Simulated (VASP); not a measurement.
## VO$_{2}$: geometry relaxation (part 1 of 3)

The run: geometry relaxation of VO$_{2}$ (12 atoms in the cell). Method and program: Kohn-Sham DFT of a periodic cell, vdW-DF-cx, VASP PAW PBE potentials, recommended (VASP 6.6.1).

The structure derives from an entry of the Crystallography Open Database. The run did not end well.

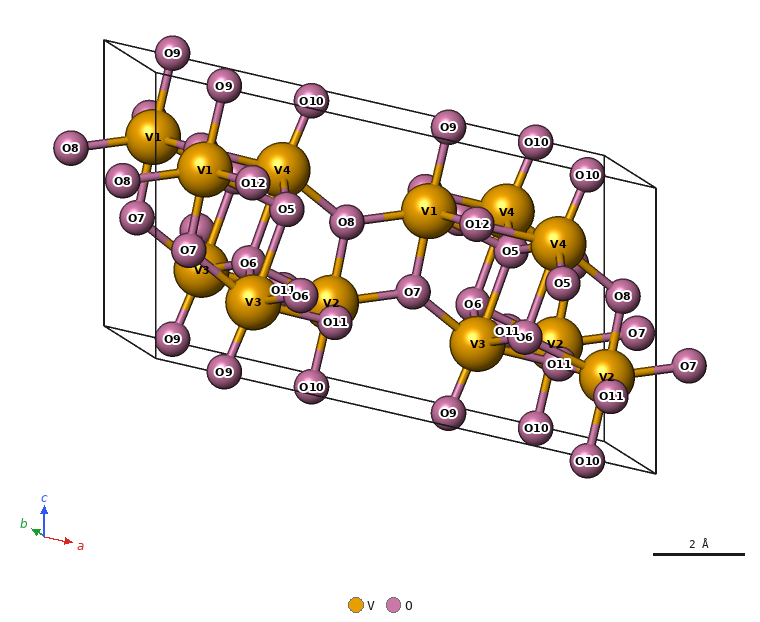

*The input geometry (ball-and-stick view of the cell 2 times as large as that of the calculation, set on its symmetry axes, seen slightly off an axis; bonded neighbours outside the cell are drawn too; atoms are numbered from 1 in the order of the input).*

**INCAR**
```
  PREC = Accurate
  ENCUT = 600
  EDIFF = 1E-6
  ISMEAR = -1
  SIGMA = 0.05
  LREAL = F
  LASPH = T
  NELM = 120
  ALGO = Fast
  ISIF = 3
  LWAVE = F
  LCHARG = F
  ISPIN = 2
  MAGMOM = 2 2 2 2 0 0 0 0 0 0 0 0
  LORBIT = 11
  LMAXMIX = 4
  GGA = CX
  LUSE_VDW = T
  AGGAC = 0.0
  IBRION = 2
  NSW = 40
  EDIFFG = -0.005
```

**KPOINTS**
```
regular mesh
0
Gamma
  8 8 5
```

**POSCAR**
```
VO2
1.0
    6.0150000000     -1.8465000000      0.0000000000
    6.0150000000      1.8465000000      0.0000000000
   -1.7803600742      0.0000000000      6.1682021697
V O
4 8
Direct
    0.0980000000      0.0980000000      0.7000000000
    0.9020000000      0.9020000000      0.3000000000
    0.1950000000      0.1950000000      0.2750000000
    0.8050000000      0.8050000000      0.7250000000
    0.2620000000      0.2620000000      0.6270000000
    0.7380000000      0.7380000000      0.3730000000
    0.0660000000      0.0660000000      0.4050000000
    0.9340000000      0.9340000000      0.5950000000
    0.1370000000      0.1370000000      0.0090000000
    0.8630000000      0.8630000000      0.9910000000
    0.3580000000      0.3580000000      0.2710000000
    0.6420000000      0.6420000000      0.7290000000
```

Hardware: 1 thread of Intel Xeon (Granite Rapids), 64 GiB of memory available, shared host.

Command:
```bash
cat potpaw_PBE.64/V_sv/POTCAR potpaw_PBE.64/O/POTCAR > POTCAR
mpirun -np 1 vasp_std > vasp.out
```

**OSZICAR**
```
N       E                     dE             d eps       ncg     rms          rms(c)
DAV:   1     0.155647678887E+04    0.15565E+04   -0.62367E+04 24224   0.187E+03
DAV:   2     0.762327357308E+02   -0.14802E+04   -0.14026E+04 25376   0.555E+02
DAV:   3    -0.104611904087E+03   -0.18084E+03   -0.17708E+03 26272   0.190E+02
DAV:   4    -0.109850585913E+03   -0.52387E+01   -0.51190E+01 29688   0.328E+01
DAV:   5    -0.109951729581E+03   -0.10114E+00   -0.10048E+00 27768   0.442E+00    0.730E+01
RMM:   6    -0.867823551271E+02    0.23169E+02   -0.21928E+02 29045   0.625E+01    0.284E+01
RMM:   7    -0.829163879930E+02    0.38660E+01   -0.44507E+01 23808   0.353E+01    0.345E+01
RMM:   8    -0.813305750730E+02    0.15858E+01   -0.76423E+00 24850   0.123E+01    0.242E+01
RMM:   9    -0.794256054946E+02    0.19050E+01   -0.38103E+00 24783   0.952E+00    0.678E+00
RMM:  10    -0.794751510082E+02   -0.49546E-01   -0.12174E+00 26570   0.415E+00    0.246E+00
RMM:  11    -0.794788113021E+02   -0.36603E-02   -0.19438E-01 28262   0.167E+00    0.129E+00
RMM:  12    -0.794720532305E+02    0.67581E-02   -0.41159E-02 25923   0.882E-01    0.554E-01
RMM:  13    -0.794739741638E+02   -0.19209E-02   -0.12770E-02 26360   0.464E-01    0.226E-01
RMM:  14    -0.794746367794E+02   -0.66262E-03   -0.26793E-03 25305   0.222E-01    0.110E-01
RMM:  15    -0.794750448619E+02   -0.40808E-03   -0.83300E-04 25605   0.119E-01    0.446E-02
RMM:  16    -0.794751434511E+02   -0.98589E-04   -0.25707E-04 27292   0.572E-02    0.262E-02
RMM:  17    -0.794751851919E+02   -0.41741E-04   -0.70815E-05 25015   0.345E-02    0.895E-03
RMM:  18    -0.794751942730E+02   -0.90811E-05   -0.29638E-05 21789   0.200E-02    0.573E-03
RMM:  19    -0.794751976406E+02   -0.33676E-05   -0.89368E-06 21060   0.976E-03    0.362E-03
RMM:  20    -0.794751985463E+02   -0.90574E-06   -0.22704E-06 16441   0.510E-03
   1 F= -.79475199E+02 E0= -.79455164E+02  d E =-.794752E+02  mag=     3.9999
       N       E                     dE             d eps       ncg     rms          rms(c)
DAV:   1    -0.764314202293E+02    0.30438E+01   -0.61162E+02 26704   0.192E+02    0.107E+01
RMM:   2    -0.797332264347E+02   -0.33018E+01   -0.46601E+01 24145   0.383E+01    0.103E+01
RMM:   3    -0.799596141949E+02   -0.22639E+00   -0.54285E+00 24426   0.127E+01    0.979E+00
RMM:   4    -0.796064762115E+02    0.35314E+00   -0.12788E+00 24570   0.658E+00    0.567E+00
RMM:   5    -0.794935887726E+02    0.11289E+00   -0.45849E-01 24274   0.376E+00    0.212E+00
RMM:   6    -0.794964210603E+02   -0.28323E-02   -0.12392E-01 26271   0.187E+00    0.106E+00
RMM:   7    -0.794958260776E+02    0.59498E-03   -0.34998E-02 26971   0.985E-01    0.455E-01
RMM:   8    -0.794957555658E+02    0.70512E-04   -0.85028E-03 26179   0.499E-01    0.227E-01
RMM:   9    -0.794959171168E+02   -0.16155E-03   -0.23119E-03 27947   0.243E-01    0.839E-02
```

**Parts of OUTCAR**
```
PREC = Accurate
   ENCUT = 600
   EDIFF = 1E-6
   ISMEAR = -1
   LREAL = F
   LASPH = T
   NELM = 120
   ISIF = 3
   ISPIN = 2
   LORBIT = 11
   GGA = CX
   IBRION = 2
   NSW = 40
   EDIFFG = -0.005

 ion  position               nearest neighbor table
   1  0.098  0.098  0.700-   7 1.83   8 1.90   9 1.91  12 1.92  12 1.92   5 2.15
   2  0.902  0.902  0.300-   8 1.83   7 1.90  10 1.91  11 1.92  11 1.92   6 2.15
   3  0.195  0.195  0.275-   9 1.66   7 1.96  11 1.97   6 1.97   6 1.97   5 2.18
   4  0.805  0.805  0.725-  10 1.66   8 1.96  12 1.97   5 1.97   5 1.97   6 2.18
   5  0.262  0.262  0.627-   4 1.97   4 1.97   1 2.15   3 2.18
   6  0.738  0.738  0.373-   3 1.97   3 1.97   2 2.15   4 2.18
   7  0.066  0.066  0.405-   1 1.83   2 1.90   3 1.96
   8  0.934  0.934  0.595-   2 1.83   1 1.90   4 1.96
   9  0.137  0.137  0.009-   3 1.66   1 1.91
  10  0.863  0.863  0.991-   4 1.66   2 1.91
  11  0.358  0.358  0.271-   2 1.92   2 1.92   3 1.97
  12  0.642  0.642  0.729-   1 1.92   1 1.92   4 1.97

  LATTYP: Found a base centered monoclinic cell.
 ALAT       =    12.0300000000
 B/A-ratio  =     0.3069825436
 C/A-ratio  =     0.5336658354
 COS(beta)  =    -0.2773146533

  Lattice vectors:

 A1 = (   6.0150000000,  -1.8465000000,   0.0000000000)
 A2 = (   6.0150000000,   1.8465000000,   0.0000000000)
 A3 = (  -1.7803600742,   0.0000000000,   6.1682021697)

Analysis of symmetry for initial positions (statically):
=====================================================================
 Subroutine PRICEL returns:
 Original cell was already a primitive cell.

 Routine SETGRP: Setting up the symmetry group for a
 base centered monoclinic supercell.

 Subroutine GETGRP returns: Found  4 space group operations
 (whereof  4 operations were pure point group operations)
 out of a pool of  4 trial point group operations.

The static configuration has the point symmetry C_2h.

Analysis of symmetry for dynamics (positions and initial velocities):
=====================================================================
 Subroutine PRICEL returns:
 Original cell was already a primitive cell.

 Routine SETGRP: Setting up the symmetry group for a
 base centered monoclinic supercell.

 Subroutine GETGRP returns: Found  4 space group operations
 (whereof  4 operations were pure point group operations)
 out of a pool of  4 trial point group operations.

The dynamic configuration has the point symmetry C_2h.

Analysis of structural, dynamic, and magnetic symmetry:
=====================================================================
 Subroutine PRICEL returns:
 Original cell was already a primitive cell.

 Routine SETGRP: Setting up the symmetry group for a
 base centered monoclinic supercell.

 Subroutine GETGRP returns: Found  4 space group operations
 (whereof  4 operations were pure point group operations)
 out of a pool of  4 trial point group operations.

The overall configuration has the point symmetry C_2h.

 Subroutine INISYM returns: Found  4 space group operations
 (whereof  4 operations are pure point group operations),
 and found     1 'primitive' translations

----------------------------------------------------------------------------------------

                                     Primitive cell

  volume of cell :     137.0167

  direct lattice vectors                    reciprocal lattice vectors
     6.015000000 -1.846500000  0.000000000     0.083125520 -0.270782562  0.023992948
     6.015000000  1.846500000  0.000000000     0.083125520  0.270782562  0.023992948
    -1.780360074  0.000000000  6.168202170     0.000000000  0.000000000  0.162121794

  length of vectors
     6.292041580  6.292041580  6.420000000     0.284268727  0.284268727  0.162121794

  position of ions in fractional coordinates (direct lattice)
     0.098000000  0.098000000  0.700000000
     0.902000000  0.902000000  0.300000000
     0.195000000  0.195000000  0.275000000
     0.805000000  0.805000000  0.725000000
     0.262000000  0.262000000  0.627000000
     0.738000000  0.738000000  0.373000000
     0.066000000  0.066000000  0.405000000
     0.934000000  0.934000000  0.595000000
     0.137000000  0.137000000  0.009000000
     0.863000000  0.863000000  0.991000000
     0.358000000  0.358000000  0.271000000
     0.642000000  0.642000000  0.729000000

  ion indices of the primitive-cell ions
   primitive index   ion index
                 1           1
                 2           2
                 3           3
                 4           4
                 5           5
                 6           6
                 7           7
                 8           8
                 9           9
                10          10
                11          11
                12          12

----------------------------------------------------------------------------------------

 KPOINTS: regular mesh

Automatic generation of k-mesh.
 Grid dimensions read from file:
 generate k-points for:    8    8    5

 Generating k-lattice:

  Cartesian coordinates                     Fractional coordinates (reciprocal lattice)
     0.010390690 -0.033847820  0.002999119     0.125000000  0.000000000 -0.000000000
     0.010390690  0.033847820  0.002999119     0.000000000  0.125000000 -0.000000000
     0.000000000  0.000000000  0.032424359     0.000000000  0.000000000  0.200000000

  Length of vectors
     0.035533591  0.035533591  0.032424359

  Shift w.r.t. Gamma in fractional coordinates (k-lattice)
     0.000000000  0.000000000  0.000000000

 Subroutine IBZKPT returns following result:
 ===========================================

 Found     93 irreducible k-points:

 Following reciprocal coordinates:
            Coordinates               Weight
  0.000000  0.000000  0.000000      1.000000
  0.125000  0.000000  0.000000      4.000000
  0.250000  0.000000  0.000000      4.000000
  0.375000  0.000000  0.000000      4.000000
  0.500000  0.000000  0.000000      2.000000
  0.125000  0.125000  0.000000      2.000000
  0.250000  0.125000  0.000000      4.000000
  0.375000  0.125000  0.000000      4.000000
  0.500000  0.125000  0.000000      4.000000
 -0.375000  0.125000  0.000000      4.000000
 -0.250000  0.125000 -0.000000      4.000000
 -0.125000  0.125000  0.000000      2.000000
  0.250000  0.250000  0.000000      2.000000
  0.375000  0.250000  0.000000      4.000000
  0.500000  0.250000  0.000000      4.000000
 -0.375000  0.250000  0.000000      4.000000
 -0.250000  0.250000  0.000000      2.000000
  0.375000  0.375000  0.000000      2.000000
  0.500000  0.375000  0.000000      4.000000
 -0.375000  0.375000  0.000000      2.000000
  0.500000  0.500000  0.000000      1.000000
  0.000000  0.000000  0.200000      2.000000
  0.125000  0.000000  0.200000      4.000000
  0.250000  0.000000  0.200000      4.000000
 [... further k-points ...]
   k-points           NKPTS =     93   k-points in BZ     NKDIM =     93   number of bands    NBANDS=     64
   number of dos      NEDOS =    301   number of ions     NIONS =     12
   total plane-waves  NPLWV = 135000
   dimension x,y,z NGX =    50 NGY =   50 NGZ =   54
   dimension x,y,z NGXF=   100 NGYF=  100 NGZF=  108
   ions per type =               4   8
   NGX,Y,Z   is equivalent  to a cutoff of  13.21, 13.21, 13.98 a.u.
   NGXF,Y,Z  is equivalent  to a cutoff of  26.42, 26.42, 27.97 a.u.
 SYSTEM =  unknown system
   PREC   = accura    normal or accurate (medium, high low for compatibility)
   ISTART =      0    job   : 0-new  1-cont  2-samecut
   ICHARG =      2    charge: 1-file 2-atom 10-const
   ISPIN  =      2    spin polarized calculation?
   LNONCOLLINEAR =      F non collinear calculations
   LSORBIT =      F    spin-orbit coupling
   LASPH  =      T    aspherical Exc in radial PAW
   ENCUT  =  600.0 eV  44.10 Ry    6.64 a.u.  12.57 12.57 12.82*2*pi/ulx,y,z
   NELM   =    120;   NELMIN=  2; NELMDL= -5     # of ELM steps
   EDIFF  = 0.1E-05   stopping-criterion for ELM
   LREAL  =      F    real-space projection
   EDIFFG = -.5E-02   stopping-criterion for IOM
   NSW    =     40    number of steps for IOM
   IBRION =      2    ionic relax: 0-MD 1-quasi-New 2-CG
   NFREE  =      1    steps in history (QN), initial steepest desc. (CG)
   ISIF   =      3    stress and relaxation
   ISYM   =      2    0-nonsym 1-usesym 2-fastsym
   POTIM  = 0.5000    time-step for ionic-motion
   TEBEG  =    0.0;   TEEND  =   0.0 temperature during run
   PSTRESS=    0.0 pullay stress
   NELECT =     100.0000    total number of electrons
   NUPDOWN=      -1.0000    fix difference up-down
   EMIN   =  10.00;   EMAX   =-10.00  energy-range for DOS
   EFERMI =   0.00;   METHOD = LEGACY
   ISMEAR =    -1;   SIGMA  =   0.05  broadening in eV -4-tet -1-fermi 0-gaus
   EFERMI_NEDOS =   21; number of points for ismear=-14 and -15
   IALGO  =     68    algorithm
   IMIX   =      4    mixing-type and parameters
     AMIX     =   0.40;   BMIX     =  1.00
     AMIX_MAG =   1.60;   BMIX_MAG =  1.00
  volume/ion in A,a.u.               =      11.42        77.05
  Fermi-wavevector in a.u.,A,eV,Ry     =   1.473953  2.785367 29.559169  2.172538
  Thomas-Fermi vector in A             =   2.588783
   LORBIT       =     11    0 simple, 1 ext, 2 COOP (PROOUT), +10 PAW based schemes
   GGA     = CX    functional components
   LHFCALC =     F    Hartree Fock is set to
   AEXX    =    0.0000 exact exchange contribution
   IVDW_NL    =     1    kernel type
   BPARAM     = 6.3000
   IVDW    =     0    specifies the selected vdW correction
   LEPSILON=     F    determine dielectric tensor
   LRPA    =     F    only Hartree local field effects (RPA)
 conjugate gradient relaxation of ions
 spin polarized calculation
 RMM-DIIS sequential band-by-band and
  energy-cutoff  :      600.00
  volume of cell :      137.02
 maximum number of plane-waves:      4610
   NGX = 25   NGY = 25   NGZ = 25

--------------------------------------- Ionic step        1  -------------------------------------------

 number of electron     100.0000000 magnetization       8.0000000

 number of electron      99.9999994 magnetization       3.9998806

 Free energy of the ion-electron system (eV)
  ---------------------------------------------------
  ext. energy  EPLUGINS =         0.00000000
  ---------------------------------------------------
  free energy    TOTEN  =       -79.47519855 eV

  energy without entropy =      -79.43512867  energy(sigma->0) =      -79.45516361

 E-fermi :   5.0208     XC(G=0): -10.7893     alpha+bet :-11.7212

 val. band max:        5.0187128569   @ k =  -0.1250   0.3750   0.4000
 cond. band min:       5.0243880553   @ k =   0.5000   0.5000   0.4000
 fundamental gap:      0.0056751984
 Fermi energy:         5.0207833258

 spin component 1
```

Run time: the vdW-DF-cx cell relaxation behind this (12 atoms in its input) was stopped at its time limit after 56 min of wall time on one MPI rank of Intel Xeon 6975P-C (Granite Rapids). The machine was shared with other jobs, which can slow a run.
